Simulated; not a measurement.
**ZnO: geometry relaxation (part 2 of 2)**

Continued. System: ZnO (8 atoms in the cell). Method: DFT PBE, scalar-relativistic, plane waves, PAW, no spin polarisation; cutoff 420 eV, 6×6×8 k-mesh, Gaussian smearing of 0.02 eV. The structure derives from a Materials Project entry.

Geometry of the input (Å; fractional positions):
```
5.5176  0.0000  0.0000
0.0000  5.5176  0.0000
0.0000  0.0000  3.2588
Zn 0.1820  0.1820  0.5000
Zn 0.8180  0.8180  0.5000
Zn 0.6820  0.3180  0.0000
Zn 0.3180  0.6820  0.0000
O  0.8172  0.1828  0.5000
O  0.1828  0.8172  0.5000
O  0.6828  0.6828  0.0000
O  0.3172  0.3172  0.0000
```

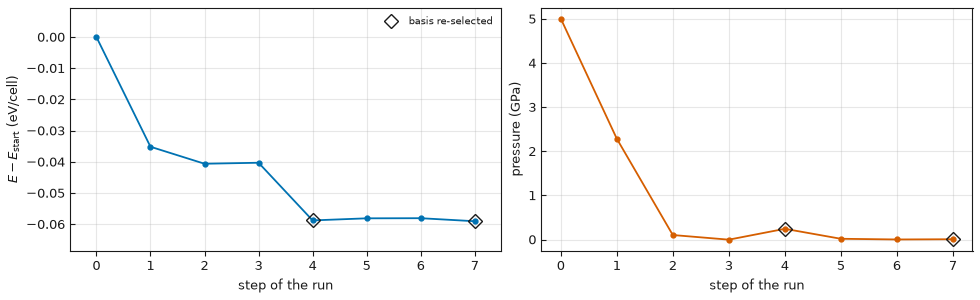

Figure 1. Progress of the relaxation, step by step (the first geometry is step 0 here and step 1 in the log).

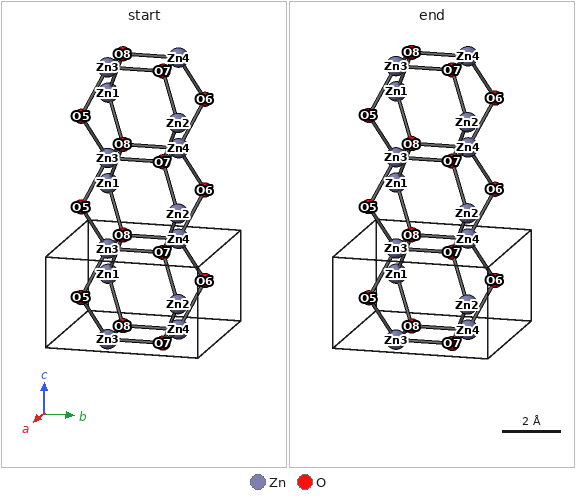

Figure 2. Before (left) and after (right) the relaxation, at one scale (ball-and-stick view of the cell of the calculation, repeated 1 × 1 × 3, seen slightly off an axis). The energy falls by 58.1 meV per cell of the calculation in 5 geometry steps. The largest force component goes from 0.025 to under 0.0001 eV/Å. The pressure goes from 5.01 to 0.01 GPa. 1 further SCF at an unchanged geometry re-selected the plane-wave basis for the new cell. The largest moves relative to the cell, 0.009 Å, are those of O5, O6, O7 and O8. Largest moves by element: O 0.009 Å, Zn 0.002 Å. The drawn cell changes as follows: a = b 5.518 → 5.608 Å (+1.6 %), c 3.259 → 3.279 Å (+0.6 %); the volume changes by +4.0 %. Distances before and after: Zn1–O5 2.012 → 2.037 Å, Zn1–O8 1.941 → 1.966 Å. The space group stays P4_2/mnm (No. 136). The energy change given includes the shifts at the re-selections in mid-walk, which come without any move. A last SCF at the same geometry on a re-selected plane-wave basis shifts the energy by −1.0 meV per cell of the calculation. (Atoms are counted from 1 in the order of the input.)

```
basis re-selected at this cell: Δ(F+E_penalty+E_count) = -9.717e-4 eV, ΔP = +0.005 GPa vs the last step (what re-selecting the basis moved, of the pressure what is left beyond the Pulay correction that the steps carried, after the strain that the cell walked since its last selection, with what the two solves' SCF thresholds leave and, on support functions, any second-order correction that the steps lacked; it is no measure of the basis error at this ecutwfc). This SCF's stress stands 9.40e-3 GPa from its target on what of the cell is left free (relax.cell.stress_tol is 5.00e-2 GPa) and its largest allowed force component is 3.11e-5 eV/Å (relax.f_tol is 5.00e-3 eV/Å): within both
SCF converged after 5 iterations
Free energy (F): -15547.205150 eV
Harris-Foulkes:  -15547.205150 eV  (|F-HF|=3.35e-10)
Internal energy: -15547.205150 eV  (E = F + TS)
E sigma→0 (E₀):  -15547.205150 eV
Fermi energy:    6.615457 eV
--- Per-component energies (eV) ---
  E_band       = 64.122554
  E_kinetic    = 1219.885440
  E_local      = -8445.336876  (includes V_loc(G=0)·N_el)
  E_nonlocal   = 2670.386418
  E_hartree    = 3478.221213
  E_xc         = -838.408600
  E_vxc        = -577.609880  (∫ρ·V_xc dr)
  E_paw        = -7961.221756  (= ΣΔE_a)
  E_vpaw       = -1759.653872  (= ΣTr[D̂ρ^β])
  E_aug_tail   = 0.008265  (compensation charges beyond the density's cutoff)
  E_ewald      = -5670.739254
  E_smearing   = -0.000000  (= −TS)
  E_closure    = 0.000000  (closes the sum)
  Σ components = -15547.205150   (vs F -15547.205150, Δ=0.00e0)
--- Forces (eV/Å), atoms counted from 1 ---
  atom   1  Zn    -0.00003112    -0.00003112     0.00000000
  atom   2  Zn     0.00003112     0.00003112     0.00000000
  atom   3  Zn    -0.00003112     0.00003112     0.00000000
  atom   4  Zn     0.00003112    -0.00003112     0.00000000
  atom   5  O     -0.00000916     0.00000916     0.00000000
  atom   6  O      0.00000916    -0.00000916     0.00000000
  atom   7  O      0.00000916     0.00000916     0.00000000
  atom   8  O     -0.00000916    -0.00000916     0.00000000
  max |Σ_I F_I| component: 2.60e-18 eV/Å
--- Stress (GPa, compression-positive) ---
        0.009402       0.000000       0.000000
        0.000000       0.009402       0.000000
        0.000000       0.000000      -0.000978
  P = ⅓ Tr σ = 0.0059 GPa (0.059 kbar)
--- Band table (eV; the first three rows and the last of 50) ---
  k-point 0: bands = ["-11.5864", "-10.9273", "-10.9273", "-10.8504", "0.1571", "0.3258", "0.4451", "0.6809", "0.6809", "0.8578", "0.8578", "0.9242", "1.2774", "1.4117", "1.4117", "1.5188", "1.5788", "1.6288", "1.6769", "1.8525", "1.8525", "1.9063", "2.0444", "2.0444", "2.1941", "2.6192", "2.8916", "2.8916", "4.0372", "5.0427", "5.4230", "5.4230", "5.8010", "6.0513", "6.0513", "6.2360", "6.9949", "11.3683", "11.3683", "13.1708", "13.4848", "14.6144", "14.8142", "16.3437"]
  k-point 1: bands = ["-11.5287", "-10.8979", "-10.8979", "-10.8466", "0.3040", "0.3262", "0.4510", "0.7423", "0.7423", "0.8474", "0.8474", "0.9442", "1.3138", "1.4293", "1.4293", "1.4944", "1.5482", "1.5715", "1.6539", "1.7939", "1.8471", "1.8471", "2.0497", "2.0497", "2.5583", "2.6064", "2.9204", "2.9204", "3.6271", "4.8737", "5.1024", "5.1024", "5.5506", "5.7332", "5.9567", "5.9567", "7.8297", "11.7875", "11.7875", "13.5118", "13.6806", "14.5012", "14.6856", "16.3264"]
  k-point 2: bands = ["-11.3751", "-10.8488", "-10.8260", "-10.8260", "0.2418", "0.6210", "0.6499", "0.7843", "0.7843", "0.9272", "0.9272", "0.9931", "1.2840", "1.4061", "1.5246", "1.5246", "1.5983", "1.6045", "1.6150", "1.7270", "1.8443", "1.8443", "2.0331", "2.0331", "2.5096", "2.8625", "2.9197", "2.9197", "3.1692", "4.2537", "4.5342", "4.5342", "4.8380", "5.5145", "5.6785", "5.6785", "9.0798", "12.7358", "12.7358", "13.6165", "14.1127", "14.3382", "14.4976", "16.1656"]
  k-point 49: bands = ["-10.9694", "-10.9694", "-10.7388", "-10.7388", "0.3418", "0.3418", "0.4639", "0.4639", "0.9473", "0.9473", "1.0508", "1.0508", "1.1040", "1.1040", "1.1673", "1.1673", "1.8593", "1.8593", "1.8974", "1.8974", "1.9667", "1.9667", "2.0826", "2.0826", "2.4058", "2.4058", "2.7467", "2.7467", "4.1873", "4.1873", "4.8895", "4.8895", "4.9269", "4.9269", "4.9770", "4.9770", "11.7939", "11.7939", "12.0727", "12.0727", "13.9548", "13.9548", "14.6252", "14.6252"]
--- Relaxed structure (6 steps of the walk, 6 accepted, 2 SCFs on fresh bases) ---
  F+E_penalty+E_count = -15547.20515014 eV   max|allowed force component| = 3.112e-5 eV/Å   (the final SCF, on the basis selected at the relaxed cell)
  cell:  # Å, volume = 103.1444 Å³
    - [5.608465902413944, 6.3484071331400516e-34, 0.0]
    - [6.3484071331400516e-34, 5.608465902413944, 0.0]
    - [0.0, 0.0, 3.2791201898638436]
  atoms:
    - { symbol: Zn, position: [0.1816771468350891, 0.1816771468350891, 0.49999999999999994] }
    - { symbol: Zn, position: [0.8183228531649109, 0.8183228531649109, 0.49999999999999994] }
    - { symbol: Zn, position: [0.681677146835089, 0.3183228531649109, 0.0] }
    - { symbol: Zn, position: [0.3183228531649109, 0.681677146835089, 0.0] }
    - { symbol: O, position: [0.8184281440995366, 0.1815718559004634, 0.49999999999999994] }
    - { symbol: O, position: [0.1815718559004634, 0.8184281440995366, 0.49999999999999994] }
    - { symbol: O, position: [0.6815718559004633, 0.6815718559004633, 0.0] }
    - { symbol: O, position: [0.31842814409953657, 0.31842814409953657, 0.0] }
```

Trajectory as extended XYZ (Å, eV, eV/Å), 8 frames, from step=1 to step=8:
```
8
Lattice="5.5176 0.0000 0.0000 0.0000 5.5176 0.0000 0.0000 0.0000 3.2588" Properties=species:S:1:pos:R:3:forces:R:3 step=1 energy=-15547.14610 pressure_GPa=5.01
Zn    1.0040    1.0040    1.6294    0.0251   0.0251   0.0000
Zn    4.5135    4.5135    1.6294   -0.0251  -0.0251   0.0000
Zn    3.7628    1.7547    0.0000    0.0251  -0.0251   0.0000
Zn    1.7547    3.7628    0.0000   -0.0251   0.0251   0.0000
O     4.5092    1.0084    1.6294   -0.0072   0.0072   0.0000
O     1.0084    4.5092    1.6294    0.0072  -0.0072   0.0000
O     3.7671    3.7671    0.0000    0.0072   0.0072   0.0000
O     1.7504    1.7504    0.0000   -0.0072  -0.0072   0.0000
8
Lattice="5.5607 0.0000 0.0000 0.0000 5.5607 0.0000 0.0000 0.0000 3.2708" Properties=species:S:1:pos:R:3:forces:R:3 step=2 energy=-15547.18128 pressure_GPa=2.28
Zn    1.0114    1.0114    1.6354    0.0049   0.0049   0.0000
Zn    4.5493    4.5493    1.6354   -0.0049  -0.0049   0.0000
Zn    3.7918    1.7690    0.0000    0.0049  -0.0049   0.0000
Zn    1.7690    3.7918    0.0000   -0.0049   0.0049   0.0000
O     4.5465    1.0143    1.6354    0.0080  -0.0080   0.0000
O     1.0143    4.5465    1.6354   -0.0080   0.0080   0.0000
O     3.7946    3.7946    0.0000   -0.0080  -0.0080   0.0000
O     1.7661    1.7661    0.0000    0.0080   0.0080   0.0000
8
Lattice="5.5981 0.0000 0.0000 0.0000 5.5981 0.0000 0.0000 0.0000 3.2811" Properties=species:S:1:pos:R:3:forces:R:3 step=3 energy=-15547.18672 pressure_GPa=0.10
Zn    1.0184    1.0184    1.6405   -0.0064  -0.0064   0.0000
Zn    4.5797    4.5797    1.6405    0.0064   0.0064   0.0000
Zn    3.8174    1.7807    0.0000   -0.0064   0.0064   0.0000
Zn    1.7807    3.8174    0.0000    0.0064  -0.0064   0.0000
O     4.5802    1.0179    1.6405    0.0062  -0.0062   0.0000
O     1.0179    4.5802    1.6405   -0.0062   0.0062   0.0000
O     3.8170    3.8170    0.0000   -0.0062  -0.0062   0.0000
O     1.7811    1.7811    0.0000    0.0062   0.0062   0.0000
8
Lattice="5.6004 0.0000 0.0000 0.0000 5.6004 0.0000 0.0000 0.0000 3.2813" Properties=species:S:1:pos:R:3:forces:R:3 step=4 energy=-15547.18640 pressure_GPa=-0.00
Zn    1.0185    1.0185    1.6406   -0.0043  -0.0043   0.0000
Zn    4.5818    4.5818    1.6406    0.0043   0.0043   0.0000
Zn    3.8187    1.7816    0.0000   -0.0043   0.0043   0.0000
Zn    1.7816    3.8187    0.0000    0.0043  -0.0043   0.0000
O     4.5823    1.0181    1.6406    0.0041  -0.0041   0.0000
O     1.0181    4.5823    1.6406   -0.0041   0.0041   0.0000
O     3.8182    3.8182    0.0000   -0.0041  -0.0041   0.0000
O     1.7821    1.7821    0.0000    0.0041   0.0041   0.0000
8
Lattice="5.6004 0.0000 0.0000 0.0000 5.6004 0.0000 0.0000 0.0000 3.2813" Properties=species:S:1:pos:R:3:forces:R:3 step=5 energy=-15547.20488 pressure_GPa=0.24
Zn    1.0185    1.0185    1.6406   -0.0049  -0.0049   0.0000
Zn    4.5818    4.5818    1.6406    0.0049   0.0049   0.0000
Zn    3.8187    1.7816    0.0000   -0.0049   0.0049   0.0000
Zn    1.7816    3.8187    0.0000    0.0049  -0.0049   0.0000
O     4.5823    1.0181    1.6406    0.0045  -0.0045   0.0000
O     1.0181    4.5823    1.6406   -0.0045   0.0045   0.0000
O     3.8182    3.8182    0.0000   -0.0045  -0.0045   0.0000
O     1.7821    1.7821    0.0000    0.0045   0.0045   0.0000
8
Lattice="5.6088 0.0000 0.0000 0.0000 5.6088 0.0000 0.0000 0.0000 3.2785" Properties=species:S:1:pos:R:3:forces:R:3 step=6 energy=-15547.20422 pressure_GPa=0.02
Zn    1.0190    1.0190    1.6392   -0.0019  -0.0019   0.0000
Zn    4.5897    4.5897    1.6392    0.0019   0.0019   0.0000
Zn    3.8234    1.7854    0.0000   -0.0019   0.0019   0.0000
Zn    1.7854    3.8234    0.0000    0.0019  -0.0019   0.0000
O     4.5904    1.0184    1.6392    0.0019  -0.0019   0.0000
O     1.0184    4.5904    1.6392   -0.0019   0.0019   0.0000
O     3.8228    3.8228    0.0000   -0.0019  -0.0019   0.0000
O     1.7860    1.7860    0.0000    0.0019   0.0019   0.0000
8
Lattice="5.6085 0.0000 0.0000 0.0000 5.6085 0.0000 0.0000 0.0000 3.2791" Properties=species:S:1:pos:R:3:forces:R:3 step=7 energy=-15547.20418 pressure_GPa=0.00
Zn    1.0189    1.0189    1.6396    0.0000   0.0000   0.0000
Zn    4.5895    4.5895    1.6396    0.0000   0.0000   0.0000
Zn    3.8232    1.7853    0.0000    0.0000   0.0000   0.0000
Zn    1.7853    3.8232    0.0000    0.0000   0.0000   0.0000
O     4.5901    1.0183    1.6396    0.0000   0.0000   0.0000
O     1.0183    4.5901    1.6396    0.0000   0.0000   0.0000
O     3.8226    3.8226    0.0000    0.0000   0.0000   0.0000
O     1.7859    1.7859    0.0000    0.0000   0.0000   0.0000
8
Lattice="5.6085 0.0000 0.0000 0.0000 5.6085 0.0000 0.0000 0.0000 3.2791" Properties=species:S:1:pos:R:3:forces:R:3 step=8 energy=-15547.20515 pressure_GPa=0.01
Zn    1.0189    1.0189    1.6396    0.0000   0.0000   0.0000
Zn    4.5895    4.5895    1.6396    0.0000   0.0000   0.0000
Zn    3.8232    1.7853    0.0000    0.0000   0.0000   0.0000
Zn    1.7853    3.8232    0.0000    0.0000   0.0000   0.0000
O     4.5901    1.0183    1.6396    0.0000   0.0000   0.0000
O     1.0183    4.5901    1.6396    0.0000   0.0000   0.0000
O     3.8226    3.8226    0.0000    0.0000   0.0000   0.0000
O     1.7859    1.7859    0.0000    0.0000   0.0000   0.0000
```

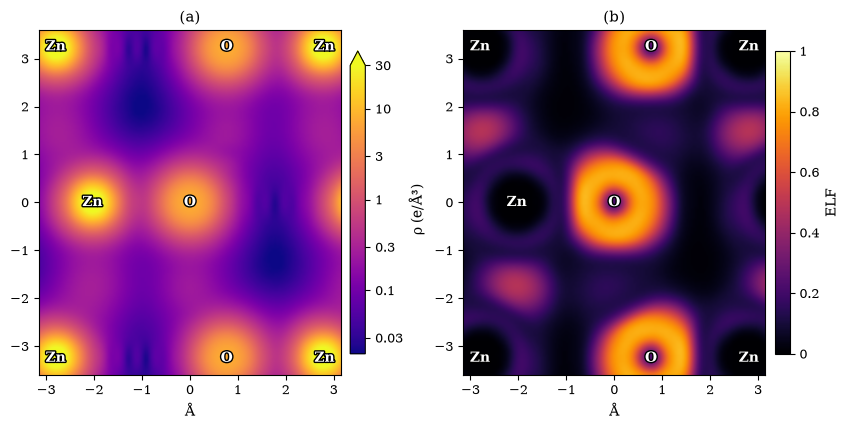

Figure 3. (a) valence pseudo-density; (b) ELF on the (101) plane of the conventional cell. The plane passes through Zn and O nuclei. Zn–O (2.04 Å): ρ at the midpoint is about 0.51 e/Å³; the ELF is about 0.25 at the midpoint. Away from the nuclei the density in this plane falls to 0.02 e/Å³ at its lowest. The plotted fields are those of the smooth pseudo-waves, so they aren't physical inside the PAW spheres.

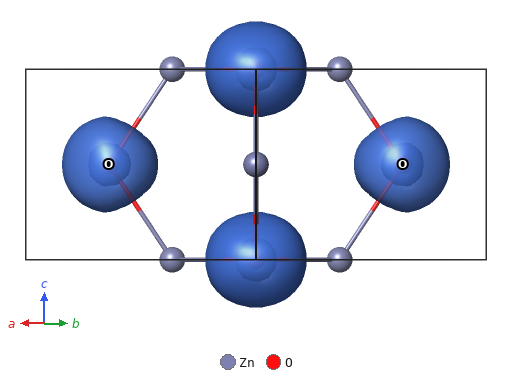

Figure 4. Isosurface of the ELF at 0.7 (blue), seen along [110]. Core shells and regions of very low density are left out. Sticks mark near contacts. The outline is the cell set on symmetry axes. Profiles from the grid: Zn–O (1.97 Å): the ELF is about 0.25 at the midpoint. Zn–O (2.04 Å): the ELF is about 0.25 at the midpoint.

Key numbers:

```csv
quantity,value
outcome,converged
space group (tolerance 0.01 Å),P4₂/mnm (136)
electrons treated,72
free energy,−15547.2052 eV
Fermi energy,6.615 eV
gap on the k-point mesh,0.76 eV
pressure,0.01 GPa
final volume,103.14 Å³
largest force (length of the vector) at the end,under 0.001 eV/Å
final cell,"a = 5.608 Å, b = 5.608 Å, c = 3.279 Å, α = 90.00°, β = 90.00°, γ = 90.00°"
hardware,"2 threads of Arm Neoverse V2, 24 GiB of memory available, shared host"
wall time,50 s (CPU time 98 s)
peak memory,0.49 GiB
```
